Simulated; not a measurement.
**Run report: WO3, geometry relaxation (part 1 of 2)**

System: WO3 (8 atoms in the cell).
Method: DFT PBE, scalar-relativistic, plane waves, PAW, no spin polarisation.

The structure derives from an entry of the Crystallography Open Database. Figures and captions count atoms from 1; the log counts them from 0 in places.

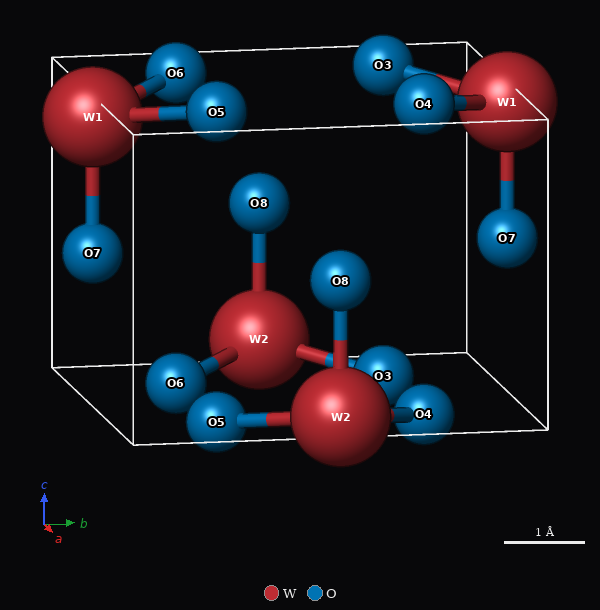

*The structure as given in the input (ball-and-stick view of the cell of the calculation, seen slightly off an axis; atoms are numbered from 1 in the order of the input). An atom can appear more than once, as a periodic image.*

Input
```yaml
crystal:
  lattice:
    - [5.3458205912, 0.0, 0.0]
    - [0.0, 5.3458205912, 0.0]
    - [0.0, 0.0, 3.9970922778]
  atoms:
    - { symbol: W, position: [0.5, 0.0, 0.9329306548] }
    - { symbol: W, position: [0.0, 0.5, 0.0670693452] }
    - { symbol: O, position: [0.25, 0.75, 0.0] }
    - { symbol: O, position: [0.75, 0.75, 0.0] }
    - { symbol: O, position: [0.75, 0.25, 0.0] }
    - { symbol: O, position: [0.25, 0.25, 0.0] }
    - { symbol: O, position: [0.5, 0.0, 0.4940744061] }
    - { symbol: O, position: [0.0, 0.5, 0.5059255939] }
basis:
  ecutwfc: 420
kpoints:
  mp_grid: { grid: [6, 6, 8] }
hamiltonian:
  xc: pbe
scf:
  occupations: { method: gaussian, width: 0.02 }
output:
  forces: true
  stress: true
  eigenvalues: true
relax:
  adjacent_minimum: "off"
  f_tol: 0.005
  max_steps: 80
  cell: { stress_tol: 0.05 }
```

Launched with:
```bash
dft run input.yaml --threads 4 --pin off --max-ram 9216MiB --backend cpu --events-out ev --progress --plain --runs-dir out
```

What the program printed
```
Engine: dft, aarch64-unknown-linux-gnu
Pseudopotentials: kind: paw
Pseudopotential: W, paw, valence charge 14, recommended cutoff 420 eV (normal), W.paw
Pseudopotential: O, paw, valence charge 6, recommended cutoff 420 eV (normal), O.paw
Functional definition: PBE
  parameter kappa = 0.804
  parameter beta = 0.06672455060314922
  exchange = pbe_x(kappa = kappa, mu = beta*pi^2/3)
  correlation = pbe_c(beta = beta)
Crystal: 8 atoms, lattice volume = 114.228 Å³
Basis set: ecut = 420 eV, 2189 PW (Γ), exchange–correlation on 72×72×54 points (8 copies of the dense FFT grid, shifted against one another)
Bands: 40, of which v1, the nominal top of the filled ones, is band 32 counted from 1 (31 counted from 0)
Symmetry: 16 space group operations
Space group: P4/nmm (ITA 129), of the structure as read, at distance tolerance 4.9e-5 Å
k-points: 50 of 288
Non-local potential: W, projectors of the file, l = 0: 3, l = 1: 2, l = 2: 2, l = 3: 1
Non-local potential: O, projectors of the file, l = 0: 2, l = 1: 2, l = 2: 1
PAW form: soft (Blöchl's): semilocal exchange-correlation on the pseudo side does not see the compensation charge
PAW one-centre angular grid: W, 590 points (default); XC on 64 Gauss nodes
PAW one-centre angular grid: O, 110 points (default); XC on 64 Gauss nodes
Initial density: superposition of atomic densities (neutral atoms: chi_scale 0, normalization atom), corrected by the library's trained network
Initial wavefunctions: pseudopotential atomic-orbital guess
Functional: x = pbe(κ = 0.804, μ = 0.2195149727645171), c = pbe(β = 0.06672455060314922)
SCF iter   1: F=—  HF=-24176.778634 eV  |F-HF|=—  |Δ(HF+E_count)|=         —  Δρ=2.85e-3  dr2=5.71e-3  ethr=1.77e-3  ⟨swp⟩=6.0  Hψ=8018  notcnv=0
preconditioner: auto → Resta (q_TF=auto, 2.477 Å⁻¹)  ε∞=5.6  [insulator: Δε(μ)=0.616 eV  Ē_g=11.271 eV  σ=0.020 eV  W_gap=1.00  n_scr=30 (ndim 8)  ℏωp=24.1 eV  f_vac=0.204  D(μ)=0.00/eV (n_scr^D=0)  ε∞_Penn≈5.6]
SCF iter   2: F=—  HF=-24176.778772 eV  |F-HF|=—  |Δ(HF+E_count)|=   1.38e-4  Δρ=1.66e-3  dr2=1.45e-3  ethr=8.92e-6  ⟨swp⟩=2.0  Hψ=4084  notcnv=0  defer=90
SCF iter   3: F=—  HF=-24176.779013 eV  |F-HF|=—  |Δ(HF+E_count)|=   2.42e-4  Δρ=7.24e-4  dr2=5.41e-4  ethr=2.27e-6  ⟨swp⟩=2.1  Hψ=3011  notcnv=0  defer=90
SCF iter   4: F=—  HF=-24176.779042 eV  |F-HF|=—  |Δ(HF+E_count)|=   2.86e-5  Δρ=1.50e-4  dr2=2.39e-5  ethr=8.46e-7  ⟨swp⟩=2.4  Hψ=3179  notcnv=0  defer=90
SCF iter   5: F=—  HF=-24176.778335 eV  |F-HF|=—  |Δ(HF+E_count)|=   7.06e-4  Δρ=9.15e-5  dr2=8.83e-6  ethr=3.74e-8  ⟨swp⟩=2.0  Hψ=3208  notcnv=0  defer=90
SCF iter   6: F=—  HF=-24176.778336 eV  |F-HF|=—  |Δ(HF+E_count)|=   3.19e-7  Δρ=3.44e-5  dr2=1.24e-6  ethr=1.38e-8  ⟨swp⟩=2.0  Hψ=3097  notcnv=0  defer=90
SCF iter   7: F=—  HF=-24176.778336 eV  |F-HF|=—  |Δ(HF+E_count)|=   6.45e-8  Δρ=8.83e-6  dr2=1.56e-7  ethr=1.93e-9  ⟨swp⟩=2.5  Hψ=2892  notcnv=0  defer=90
SCF iter   8: F=-24176.778336 eV  HF=-24176.778336 eV  |F-HF|=2.77e-9  |Δ(HF+E_count)|=   6.52e-8  Δρ=2.04e-6  dr2=7.47e-9  ethr=1.56e-10  ⟨swp⟩=9.1  Hψ=7248  notcnv=0
SCF 1 converged in 8 iterations: F = -24176.778336 eV  dr2 = 7.47e-9
  greatest PAW one-centre occupation: 1.000 electrons in one spin orbital (limit 2), on the W atom at site 1 (counted from 0), in its partial waves of l = 0
relax step   1: F+E_penalty+E_count = -24176.77833569 eV  Δ(F+E_penalty+E_count) = +0.000e0 eV  max|allowed force component| = 2.494e-2 eV/Å  Δτ_max = 0.0000 Å  P = +0.207 GPa  Ω = 114.228 Å³  (8 SCF iters, dr2 threshold 1.00e-7 eV, accepted)
Crystal: 8 atoms, lattice volume = 114.414 Å³
Initial density: handed on by an earlier stage of this run
Initial wavefunctions: those handed on with the density
iter 1 solved again at ethr=3.62e-7 eV; its pass at ethr=3.10e-3 eV (dr2=2.31e-4 eV) is discarded
SCF iter   1: F=—  HF=-24176.778665 eV  |F-HF|=—  |Δ(HF+E_count)|=         —  Δρ=4.69e-4  dr2=2.08e-4  ethr=3.62e-7  ⟨swp⟩=2.0  Hψ=9121  notcnv=0
preconditioner: auto → Resta (q_TF=auto, 2.477 Å⁻¹)  ε∞=5.6  [insulator: Δε(μ)=0.616 eV  Ē_g=11.264 eV  σ=0.020 eV  W_gap=1.00  n_scr=30 (ndim 8)  ℏωp=24.1 eV  f_vac=0.208  D(μ)=0.00/eV (n_scr^D=0)  ε∞_Penn≈5.6]
SCF iter   2: F=—  HF=-24176.777924 eV  |F-HF|=—  |Δ(HF+E_count)|=   7.41e-4  Δρ=2.16e-4  dr2=4.31e-5  ethr=3.26e-7  ⟨swp⟩=2.0  Hψ=3072  notcnv=0
SCF iter   3: F=—  HF=-24176.777917 eV  |F-HF|=—  |Δ(HF+E_count)|=   6.71e-6  Δρ=1.02e-4  dr2=8.34e-6  ethr=6.73e-8  ⟨swp⟩=2.1  Hψ=2620  notcnv=0
SCF iter   4: F=—  HF=-24176.777916 eV  |F-HF|=—  |Δ(HF+E_count)|=   1.34e-6  Δρ=2.43e-5  dr2=8.38e-7  ethr=1.30e-8  ⟨swp⟩=2.4  Hψ=3130  notcnv=0
SCF iter   5: F=-24176.777916 eV  HF=-24176.777916 eV  |F-HF|=6.55e-8  |Δ(HF+E_count)|=   7.40e-8  Δρ=1.30e-5  dr2=2.04e-7  ethr=6.11e-10  ⟨swp⟩=6.2  Hψ=8103  notcnv=0
SCF 2 converged in 5 iterations: F = -24176.777916 eV  dr2 = 2.04e-7
relax step   2: F+E_penalty+E_count = -24176.77791583 eV  Δ(F+E_penalty+E_count) = +4.199e-4 eV  max|allowed force component| = 5.598e-2 eV/Å  Δτ_max = 0.0019 Å  P = -0.025 GPa  Ω = 114.414 Å³  energy of the carried Pulay correction = -7.294e-4 eV  (5 SCF iters, dr2 threshold 3.91e-7 eV, accepted)
Crystal: 8 atoms, lattice volume = 114.519 Å³
iter 1 solved again at ethr=1.70e-7 eV; its pass at ethr=3.10e-3 eV (dr2=1.09e-4 eV) is discarded
SCF iter   1: F=—  HF=-24176.778443 eV  |F-HF|=—  |Δ(HF+E_count)|=         —  Δρ=3.29e-4  dr2=1.05e-4  ethr=1.70e-7  ⟨swp⟩=2.6  Hψ=9281  notcnv=0
preconditioner: auto → Resta (q_TF=auto, 2.476 Å⁻¹)  ε∞=5.6  [insulator: Δε(μ)=0.617 eV  Ē_g=11.264 eV  σ=0.020 eV  W_gap=1.00  n_scr=30 (ndim 8)  ℏωp=24.0 eV  f_vac=0.208  D(μ)=0.00/eV (n_scr^D=0)  ε∞_Penn≈5.6]
SCF iter   2: F=—  HF=-24176.777723 eV  |F-HF|=—  |Δ(HF+E_count)|=   7.20e-4  Δρ=1.69e-4  dr2=2.05e-5  ethr=1.65e-7  ⟨swp⟩=2.0  Hψ=3055  notcnv=0
SCF iter   3: F=—  HF=-24176.777721 eV  |F-HF|=—  |Δ(HF+E_count)|=   2.69e-6  Δρ=7.91e-5  dr2=3.57e-6  ethr=3.20e-8  ⟨swp⟩=2.0  Hψ=2825  notcnv=0
SCF iter   4: F=—  HF=-24176.777721 eV  |F-HF|=—  |Δ(HF+E_count)|=   1.41e-7  Δρ=1.43e-5  dr2=2.25e-7  ethr=5.58e-9  ⟨swp⟩=2.3  Hψ=2814  notcnv=0
SCF iter   5: F=-24176.777721 eV  HF=-24176.777721 eV  |F-HF|=6.03e-8  |Δ(HF+E_count)|=   4.32e-8  Δρ=9.30e-6  dr2=9.89e-8  ethr=3.06e-10  ⟨swp⟩=5.7  Hψ=7466  notcnv=0
SCF 3 converged in 5 iterations: F = -24176.777721 eV  dr2 = 9.89e-8
relax step   3: F+E_penalty+E_count = -24176.77772071 eV  Δ(F+E_penalty+E_count) = +1.951e-4 eV  max|allowed force component| = 5.134e-2 eV/Å  Δτ_max = 0.0015 Å  P = -0.084 GPa  Ω = 114.519 Å³  energy of the carried Pulay correction = -1.141e-3 eV  (5 SCF iters, dr2 threshold 1.96e-7 eV, accepted)
Crystal: 8 atoms, lattice volume = 114.335 Å³
iter 1 solved again at ethr=3.61e-6 eV; its pass at ethr=3.10e-3 eV (dr2=2.31e-3 eV) is discarded
SCF iter   1: F=—  HF=-24176.774955 eV  |F-HF|=—  |Δ(HF+E_count)|=         —  Δρ=2.50e-3  dr2=2.12e-3  ethr=3.61e-6  ⟨swp⟩=2.7  Hψ=9654  notcnv=0
preconditioner: auto → Resta (q_TF=auto, 2.477 Å⁻¹)  ε∞=5.5  [insulator: Δε(μ)=0.612 eV  Ē_g=11.311 eV  σ=0.020 eV  W_gap=1.00  n_scr=30 (ndim 8)  ℏωp=24.1 eV  f_vac=0.205  D(μ)=0.00/eV (n_scr^D=0)  ε∞_Penn≈5.5]
SCF iter   2: F=—  HF=-24176.774791 eV  |F-HF|=—  |Δ(HF+E_count)|=   1.64e-4  Δρ=1.29e-3  dr2=6.30e-4  ethr=3.31e-6  ⟨swp⟩=2.0  Hψ=3108  notcnv=0
SCF iter   3: F=—  HF=-24176.774848 eV  |F-HF|=—  |Δ(HF+E_count)|=   5.69e-5  Δρ=5.12e-4  dr2=2.94e-4  ethr=9.85e-7  ⟨swp⟩=2.9  Hψ=3647  notcnv=0
SCF iter   4: F=—  HF=-24176.774797 eV  |F-HF|=—  |Δ(HF+E_count)|=   5.09e-5  Δρ=1.07e-4  dr2=1.49e-5  ethr=4.59e-7  ⟨swp⟩=2.2  Hψ=2908  notcnv=0
SCF iter   5: F=—  HF=-24176.774161 eV  |F-HF|=—  |Δ(HF+E_count)|=   6.36e-4  Δρ=6.60e-5  dr2=4.23e-6  ethr=2.32e-8  ⟨swp⟩=2.0  Hψ=3462  notcnv=0
SCF iter   6: F=—  HF=-24176.774161 eV  |F-HF|=—  |Δ(HF+E_count)|=   3.46e-7  Δρ=2.66e-5  dr2=7.81e-7  ethr=6.62e-9  ⟨swp⟩=2.0  Hψ=3051  notcnv=0
SCF iter   7: F=-24176.774161 eV  HF=-24176.774161 eV  |F-HF|=1.98e-8  |Δ(HF+E_count)|=   1.34e-7  Δρ=5.40e-6  dr2=4.84e-8  ethr=2.57e-10  ⟨swp⟩=5.7  Hψ=7237  notcnv=0
SCF 4 converged in 7 iterations: F = -24176.774161 eV  dr2 = 4.84e-8
relax step   4: F+E_penalty+E_count = -24176.77416073 eV  Δ(F+E_penalty+E_count) = +3.560e-3 eV  max|allowed force component| = 3.719e-1 eV/Å  Δτ_max = 0.0209 Å  P = +0.749 GPa  Ω = 114.335 Å³  energy of the carried Pulay correction = -4.220e-4 eV  (7 SCF iters, dr2 threshold 1.65e-7 eV, rejected (line search))
Crystal: 8 atoms, lattice volume = 114.549 Å³
iter 1 solved again at ethr=2.87e-6 eV; its pass at ethr=3.10e-3 eV (dr2=1.83e-3 eV) is discarded
SCF iter   1: F=—  HF=-24176.778634 eV  |F-HF|=—  |Δ(HF+E_count)|=         —  Δρ=2.15e-3  dr2=1.64e-3  ethr=2.87e-6  ⟨swp⟩=2.7  Hψ=9617  notcnv=0
preconditioner: auto → Resta (q_TF=auto, 2.476 Å⁻¹)  ε∞=5.5  [insulator: Δε(μ)=0.616 eV  Ē_g=11.273 eV  σ=0.020 eV  W_gap=1.00  n_scr=30 (ndim 8)  ℏωp=24.0 eV  f_vac=0.209  D(μ)=0.00/eV (n_scr^D=0)  ε∞_Penn≈5.5]
SCF iter   2: F=—  HF=-24176.778498 eV  |F-HF|=—  |Δ(HF+E_count)|=   1.36e-4  Δρ=1.09e-3  dr2=4.96e-4  ethr=2.56e-6  ⟨swp⟩=2.4  Hψ=2804  notcnv=0
SCF iter   3: F=—  HF=-24176.778533 eV  |F-HF|=—  |Δ(HF+E_count)|=   3.46e-5  Δρ=5.56e-4  dr2=3.02e-4  ethr=7.74e-7  ⟨swp⟩=2.4  Hψ=3268  notcnv=0
SCF iter   4: F=—  HF=-24176.778484 eV  |F-HF|=—  |Δ(HF+E_count)|=   4.85e-5  Δρ=9.05e-5  dr2=1.22e-5  ethr=4.72e-7  ⟨swp⟩=2.1  Hψ=2947  notcnv=0
SCF iter   5: F=—  HF=-24176.777781 eV  |F-HF|=—  |Δ(HF+E_count)|=   7.03e-4  Δρ=6.59e-5  dr2=4.12e-6  ethr=1.90e-8  ⟨swp⟩=2.0  Hψ=3472  notcnv=0
SCF iter   6: F=—  HF=-24176.777783 eV  |F-HF|=—  |Δ(HF+E_count)|=   1.37e-6  Δρ=2.10e-5  dr2=5.22e-7  ethr=6.44e-9  ⟨swp⟩=2.0  Hψ=2922  notcnv=0
SCF iter   7: F=—  HF=-24176.777783 eV  |F-HF|=—  |Δ(HF+E_count)|=   1.41e-7  Δρ=5.67e-6  dr2=5.32e-8  ethr=8.16e-10  ⟨swp⟩=2.3  Hψ=2881  notcnv=0
SCF iter   8: F=—  HF=-24176.777783 eV  |F-HF|=—  |Δ(HF+E_count)|=   2.50e-8  Δρ=1.20e-6  dr2=2.23e-9  ethr=8.31e-11  ⟨swp⟩=2.0  Hψ=2672  notcnv=0
SCF iter   9: F=-24176.777783 eV  HF=-24176.777783 eV  |F-HF|=7.28e-11  |Δ(HF+E_count)|=   1.70e-9  Δρ=2.36e-7  dr2=6.37e-11  ethr=1.00e-12  ⟨swp⟩=4.0  Hψ=9048  notcnv=0
SCF 5 converged in 9 iterations: F = -24176.777783 eV  dr2 = 6.37e-11
relax step   5: F+E_penalty+E_count = -24176.77778293 eV  Δ(F+E_penalty+E_count) = -6.223e-5 eV  max|allowed force component| = 8.591e-3 eV/Å  Δτ_max = 0.0038 Å  P = +0.025 GPa  Ω = 114.549 Å³  energy of the carried Pulay correction = -1.260e-3 eV  (9 SCF iters, accepted)
Crystal: 8 atoms, lattice volume = 114.569 Å³
iter 1 solved again at ethr=2.62e-9 eV; its pass at ethr=3.10e-3 eV (dr2=1.68e-6 eV) is discarded
SCF iter   1: F=—  HF=-24176.778412 eV  |F-HF|=—  |Δ(HF+E_count)|=         —  Δρ=5.49e-5  dr2=1.50e-6  ethr=2.62e-9  ⟨swp⟩=2.0  Hψ=8883  notcnv=0
preconditioner: auto → Resta (q_TF=auto, 2.476 Å⁻¹)  ε∞=5.5  [insulator: Δε(μ)=0.617 eV  Ē_g=11.272 eV  σ=0.020 eV  W_gap=1.00  n_scr=30 (ndim 8)  ℏωp=24.0 eV  f_vac=0.206  D(μ)=0.00/eV (n_scr^D=0)  ε∞_Penn≈5.5]
SCF iter   2: F=—  HF=-24176.777708 eV  |F-HF|=—  |Δ(HF+E_count)|=   7.04e-4  Δρ=2.38e-5  dr2=3.04e-7  ethr=2.35e-9  ⟨swp⟩=2.0  Hψ=3600  notcnv=0
SCF iter   3: F=—  HF=-24176.777708 eV  |F-HF|=—  |Δ(HF+E_count)|=   1.46e-8  Δρ=1.26e-5  dr2=8.82e-8  ethr=4.75e-10  ⟨swp⟩=1.8  Hψ=2127  notcnv=0
SCF iter   4: F=—  HF=-24176.777708 eV  |F-HF|=—  |Δ(HF+E_count)|=   2.80e-9  Δρ=3.36e-6  dr2=1.54e-8  ethr=1.38e-10  ⟨swp⟩=2.0  Hψ=3025  notcnv=0
SCF iter   5: F=-24176.777708 eV  HF=-24176.777708 eV  |F-HF|=1.03e-9  |Δ(HF+E_count)|=  5.89e-10  Δρ=1.98e-6  dr2=3.56e-9  ethr=7.21e-12  ⟨swp⟩=5.0  Hψ=7326  notcnv=0
SCF 6 converged in 5 iterations: F = -24176.777708 eV  dr2 = 3.56e-9
relax step   6: F+E_penalty+E_count = -24176.77770774 eV  Δ(F+E_penalty+E_count) = +7.519e-5 eV  max|allowed force component| = 1.289e-3 eV/Å  Δτ_max = 0.0004 Å  P = -0.001 GPa  Ω = 114.569 Å³  energy of the carried Pulay correction = -1.339e-3 eV  (5 SCF iters, dr2 threshold 4.61e-9 eV, accepted)
Initial wavefunctions: pseudopotential atomic-orbital guess (no wavefunctions were taken with the density)
iter 1 solved again at ethr=3.37e-8 eV; its pass at ethr=3.10e-3 eV (dr2=2.16e-5 eV) is discarded
SCF iter   1: F=—  HF=-24176.779934 eV  |F-HF|=—  |Δ(HF+E_count)|=         —  Δρ=5.46e-5  dr2=3.98e-7  ethr=3.37e-8  ⟨swp⟩=4.1  Hψ=14722  notcnv=0
preconditioner: auto → Resta (q_TF=auto, 2.476 Å⁻¹)  ε∞=5.5  [insulator: Δε(μ)=0.618 eV  Ē_g=11.272 eV  σ=0.020 eV  W_gap=1.00  n_scr=30 (ndim 8)  ℏωp=24.0 eV  f_vac=0.206  D(μ)=0.00/eV (n_scr^D=0)  ε∞_Penn≈5.5]
SCF iter   2: F=—  HF=-24176.779274 eV  |F-HF|=—  |Δ(HF+E_count)|=   6.60e-4  Δρ=2.97e-5  dr2=2.67e-7  ethr=6.22e-10  ⟨swp⟩=3.0  Hψ=3874  notcnv=0
SCF iter   3: F=—  HF=-24176.779287 eV  |F-HF|=—  |Δ(HF+E_count)|=   1.26e-5  Δρ=1.68e-5  dr2=2.87e-8  ethr=4.17e-10  ⟨swp⟩=2.0  Hψ=2729  notcnv=0
SCF iter   4: F=—  HF=-24176.779293 eV  |F-HF|=—  |Δ(HF+E_count)|=   6.39e-6  Δρ=4.47e-6  dr2=4.00e-9  ethr=4.49e-11  ⟨swp⟩=2.0  Hψ=2841  notcnv=0
SCF iter   5: F=—  HF=-24176.779293 eV  |F-HF|=—  |Δ(HF+E_count)|=   4.25e-7  Δρ=1.33e-6  dr2=1.15e-9  ethr=6.24e-12  ⟨swp⟩=2.0  Hψ=3196  notcnv=0
SCF iter   6: F=—  HF=-24176.779293 eV  |F-HF|=—  |Δ(HF+E_count)|=   3.79e-9  Δρ=5.78e-7  dr2=1.80e-10  ethr=1.80e-12  ⟨swp⟩=2.2  Hψ=2724  notcnv=0
SCF iter   7: F=-24176.779293 eV  HF=-24176.779293 eV  |F-HF|=7.28e-12  |Δ(HF+E_count)|=  8.37e-11  Δρ=1.39e-7  dr2=1.45e-11  ethr=1.00e-12  ⟨swp⟩=5.0  Hψ=6866  notcnv=0
SCF 7 converged in 7 iterations: F = -24176.779293 eV  dr2 = 1.45e-11
relax step   7: F+E_penalty+E_count = -24176.77929345 eV  Δ(F+E_penalty+E_count) = -1.586e-3 eV  max|allowed force component| = 1.336e-3 eV/Å  Δτ_max = 0.0000 Å  P = +0.020 GPa  Ω = 114.569 Å³  stress off target by 5.10e-2 GPa  SCF on the basis re-selected at this cell (its energy is not comparable with the rows above)  (7 SCF iters)
basis re-selected at this cell: Δ(F+E_penalty+E_count) = -1.586e-3 eV, ΔP = +0.021 GPa vs the last step (what re-selecting the basis moved, of the pressure what is left beyond the Pulay correction that the steps carried, after the strain that the cell walked since its last selection, with what the two solves' SCF thresholds leave and, on support functions, any second-order correction that the steps lacked; it is no measure of the basis error at this ecutwfc). This SCF's stress stands 5.10e-2 GPa from its target on what of the cell is left free (relax.cell.stress_tol is 5.00e-2 GPa) and its largest allowed force component is 1.34e-3 eV/Å (relax.f_tol is 5.00e-3 eV/Å): not within both, so this SCF does not close the relaxation
Crystal: 8 atoms, lattice volume = 114.606 Å³
iter 1 solved again at ethr=1.98e-8 eV; its pass at ethr=3.10e-3 eV (dr2=1.27e-5 eV) is discarded
```

The PBE cell relaxation behind this (8 atoms in its input) took 30 s (wall time) on 4 threads of Arm Neoverse V2, with a peak memory of 0.53 GiB. The host was shared with other jobs. The program was a development build.
